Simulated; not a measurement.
Run report: Mg16MoSi8Cl2O2, single-point calculation (part 1 of 2)

The run: single-point calculation of Mg16MoSi8Cl2O2 (slab, 29 atoms in the cell). Method and program: DFT PBE+D3(BJ), scalar-relativistic, plane waves, PAW, no spin polarisation.

The structure derives from an entry of the Crystallography Open Database. It belongs to a series of runs on one base structure; here: the whole at its places in the relaxed adsorbed structure. Figures and captions count atoms from 1; the log counts them from 0 in places.

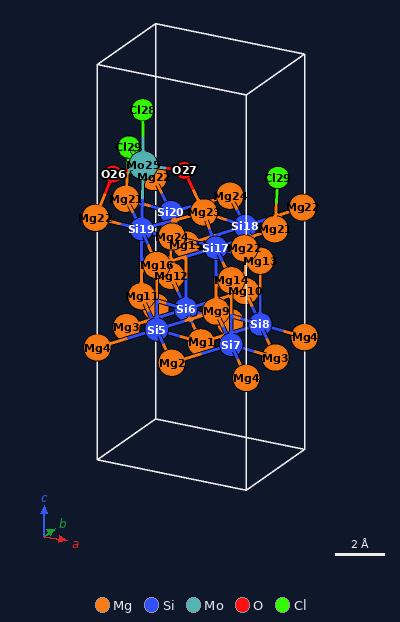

Fig. 1: The structure as given in the input (ball-and-stick view of the cell of the calculation, with the vacuum cut short, seen slightly off an axis; atoms are numbered from 1 in the order of the input).

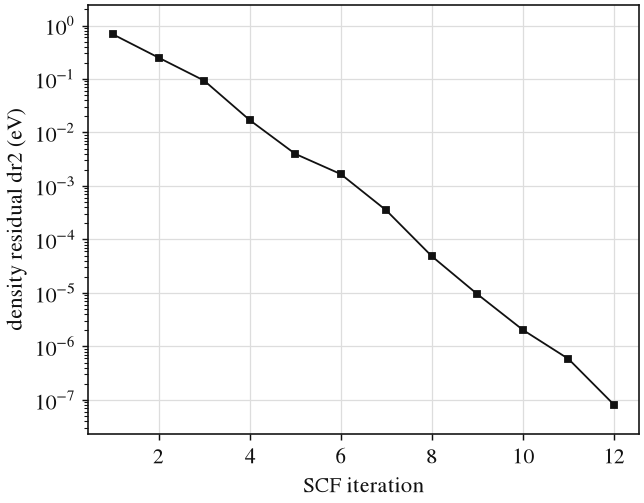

Fig. 2: Convergence of the self-consistent field: density residual dr2 against the SCF iteration. The residual falls at every step.

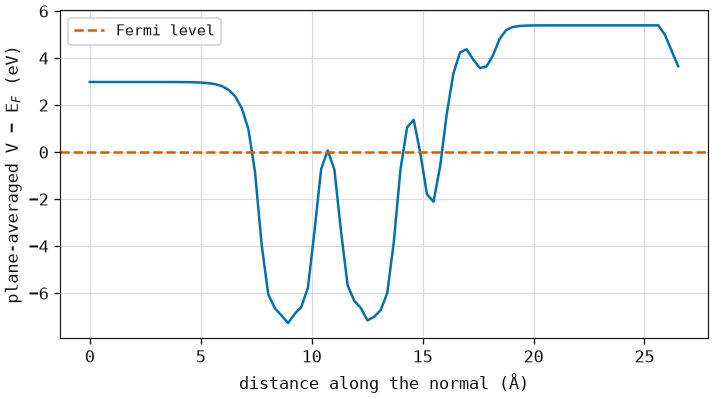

Fig. 3: Plane average of the electrostatic potential energy of an electron across the cell, from the Fermi level. The vacuum level lies 5.39 eV above the Fermi level on the upper side and 2.98 eV on the lower.

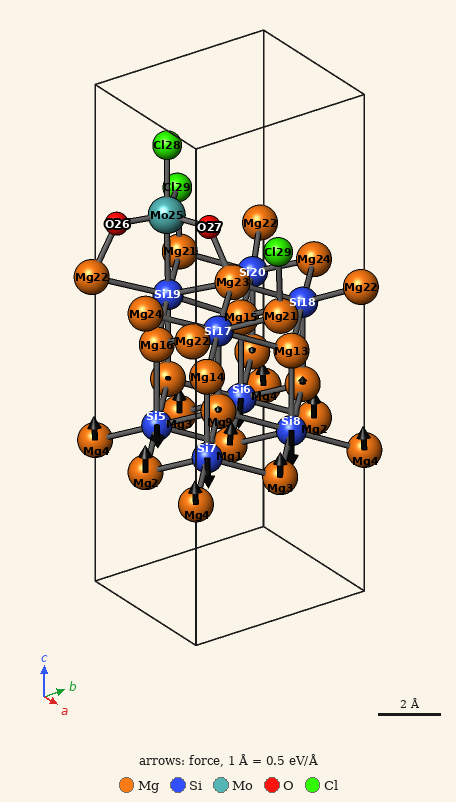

Fig. 4: Forces on the atoms as black arrows (ball-and-stick view of the cell of the calculation, with the vacuum cut short, seen slightly off an axis; atoms are numbered from 1 in the order of the input); the smallest are left out. The largest act on Si8 (0.63 eV/Å); Si6, Si7 (0.51 eV/Å); Mg2 (0.47 eV/Å); Si5 (0.43 eV/Å), among others. The geometry is not a stationary point of this energy.

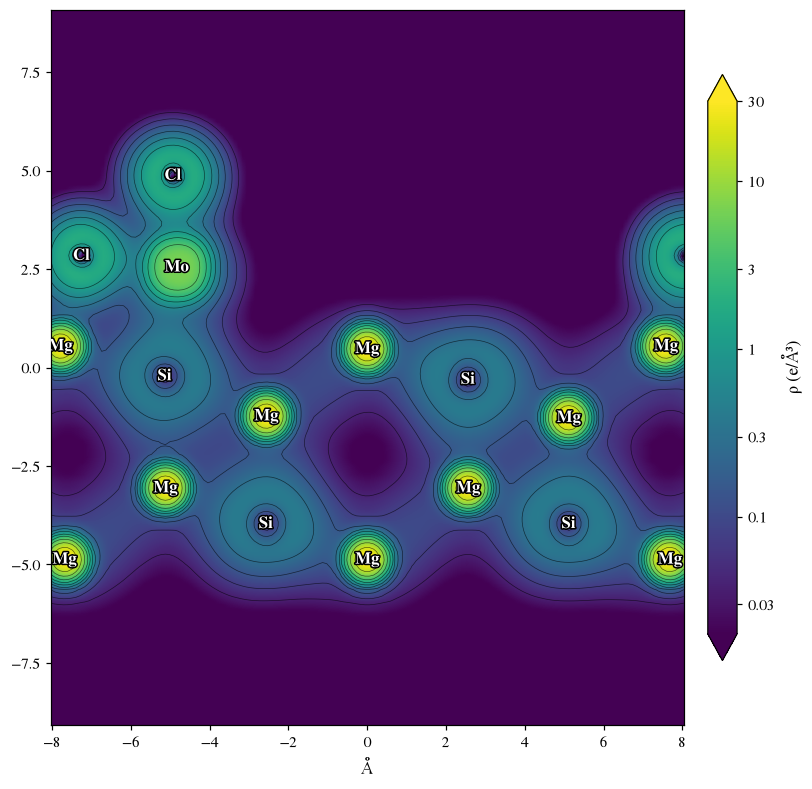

Fig. 5: Valence pseudo-density on the (110) plane of the calculation cell, a cut from vacuum to vacuum. Mo–Cl (2.33 Å): ρ at the midpoint is about 0.66 e/Å³. Mg–Cl (2.36 Å): the density is about 0.41 e/Å³ at the midpoint. Mg–Si (2.69 Å): ρ is about 0.24 e/Å³ halfway, with its minimum of 0.18 e/Å³ about 1.1 Å from Mg. Si–Mo (2.78 Å): ρ at the midpoint is about 0.32 e/Å³. Mo–Cl (2.45 Å): ρ is about 0.51 e/Å³ halfway. The density dies away to nearly zero in the vacuum. The fields are those of the smooth PAW valence density.

The input that produced these results follows, with the program's output.

**The input**
```yaml
crystal:
  lattice:
    - [8.8723031061, 0.0, 0.0]
    - [-4.4361515531, 7.68363988, 0.0]
    - [0.0, 0.0, 26.8147538633]
  atoms:
    - { symbol: Mg, position: [0.5, 0.5, 0.2983432196] }
    - { symbol: Mg, position: [0.5, 0.0, 0.2983432196] }
    - { symbol: Mg, position: [0.0, 0.5, 0.2983432196] }
    - { symbol: Mg, position: [0.0, 0.0, 0.2983432196] }
    - { symbol: Si, position: [0.3333333333, 0.1666666667, 0.3321128991] }
    - { symbol: Si, position: [0.3333333333, 0.6666666667, 0.3321128991] }
    - { symbol: Si, position: [0.8333333333, 0.1666666667, 0.3321128991] }
    - { symbol: Si, position: [0.8333333333, 0.6666666667, 0.3321128991] }
    - { symbol: Mg, position: [0.6666666667, 0.3333333333, 0.3658825786] }
    - { symbol: Mg, position: [0.6666666667, 0.8333333333, 0.3658825786] }
    - { symbol: Mg, position: [0.1666666667, 0.3333333333, 0.3658825786] }
    - { symbol: Mg, position: [0.1666666667, 0.8333333333, 0.3658825786] }
    - { symbol: Mg, position: [0.832837245, 0.6671656504, 0.4324729603] }
    - { symbol: Mg, position: [0.8348318207, 0.1647588475, 0.4342471067] }
    - { symbol: Mg, position: [0.3352435172, 0.6651784687, 0.4342564238] }
    - { symbol: Mg, position: [0.3332907115, 0.1666924339, 0.433991051] }
    - { symbol: Si, position: [0.666053062, 0.3317170209, 0.466551309] }
    - { symbol: Si, position: [0.6670877542, 0.8328887669, 0.4686628431] }
    - { symbol: Si, position: [0.1660114383, 0.3339919346, 0.4719731635] }
    - { symbol: Si, position: [0.1682853877, 0.8339142775, 0.4665600672] }
    - { symbol: Mg, position: [-0.0066125376, 0.5065798543, 0.5003252384] }
    - { symbol: Mg, position: [-0.0060697148, -0.0172042028, 0.5040105201] }
    - { symbol: Mg, position: [0.517202988, 0.5060444189, 0.5040225249] }
    - { symbol: Mg, position: [0.4997710981, 0.0002249252, 0.497740489] }
    - { symbol: Mo, position: [0.1860632324, 0.3139085766, 0.574909465] }
    - { symbol: O, position: [0.0719218623, 0.084653852, 0.5704868397] }
    - { symbol: O, position: [0.4153044392, 0.4285952631, 0.5705220297] }
    - { symbol: Cl, position: [0.178896837, 0.3206984634, 0.6617176709] }
    - { symbol: Cl, position: [0.0277892195, 0.4716930284, 0.5859061932] }
basis:
  ecutwfc: 420
kpoints:
  mp_grid: { grid: [2, 2, 1] }
hamiltonian:
  xc: pbe
  dispersion: d3bj
scf:
  occupations: { method: gaussian, width: 0.05 }
output:
  forces: true
  eigenvalues: true
  write_density: true
  volumetric_format: npy
efield:
  axis: 3
  dipole_correction: true
  ramp_width: 0.04
```

Launch command:
```bash
dft run input.yaml --threads 4 --pin off --max-ram 10240MiB --backend cpu --events-out ev --progress --plain --runs-dir out
```

**What the program printed**
```
Engine: dft, x86_64-unknown-linux-gnu
Pseudopotentials: kind: paw
Pseudopotential: Mg, paw, valence charge 10, recommended cutoff 420 eV (normal), Mg.paw
Pseudopotential: Si, paw, valence charge 4, recommended cutoff 420 eV (normal), Si.paw
Pseudopotential: Mo, paw, valence charge 14, recommended cutoff 420 eV (normal), Mo.paw
Pseudopotential: O, paw, valence charge 6, recommended cutoff 420 eV (normal), O.paw
Pseudopotential: Cl, paw, valence charge 7, recommended cutoff 420 eV (normal), Cl.paw
Functional definition: PBE
  parameter kappa = 0.804
  parameter beta = 0.06672455060314922
  exchange = pbe_x(kappa = kappa, mu = beta*pi^2/3)
  correlation = pbe_c(beta = beta)
Crystal: 29 atoms, lattice volume = 1828.004 Å³
Basis set: ecut = 420 eV, 35711 PW (Γ), exchange–correlation on 120×120×360 points (8 copies of the dense FFT grid, shifted against one another)
Bands: 145, of which v1, the nominal top of the filled ones, is band 116 counted from 1 (115 counted from 0)
Symmetry: 1 space group operations
Space group: P1 (ITA 1), of the structure as read, at distance tolerance 1.2e-4 Å
k-points: 4
Non-local potential: Mg, projectors of the file, l = 0: 3, l = 1: 2, l = 2: 1
Non-local potential: Si, projectors of the file, l = 0: 2, l = 1: 2, l = 2: 2
Non-local potential: Mo, projectors of the file, l = 0: 3, l = 1: 2, l = 2: 2, l = 3: 1
Non-local potential: O, projectors of the file, l = 0: 2, l = 1: 2, l = 2: 1
Non-local potential: Cl, projectors of the file, l = 0: 2, l = 1: 2, l = 2: 2
PAW form: soft (Blöchl's): semilocal exchange-correlation on the pseudo side does not see the compensation charge
PAW one-centre angular grid: Mg, 110 points (default); XC on 64 Gauss nodes
PAW one-centre angular grid: Si, 110 points (default); XC on 64 Gauss nodes
PAW one-centre angular grid: Mo, 590 points (default); XC on 64 Gauss nodes
PAW one-centre angular grid: O, 110 points (default); XC on 64 Gauss nodes
PAW one-centre angular grid: Cl, 110 points (default); XC on 64 Gauss nodes
Initial density: superposition of atomic densities (neutral atoms: chi_scale 0, normalization atom), corrected by the library's trained network
Initial wavefunctions: pseudopotential atomic-orbital guess
Functional: x = pbe(κ = 0.804, μ = 0.2195149727645171), c = pbe(β = 0.06672455060314922)
```

Timing: the PBE+D3(BJ) single point behind this (29 atoms in its input) took 17 s of wall time on 4 threads of AMD EPYC 7B13 (Zen 3), with a peak memory of 4.8 GiB. The host was shared, and the program was a development build.
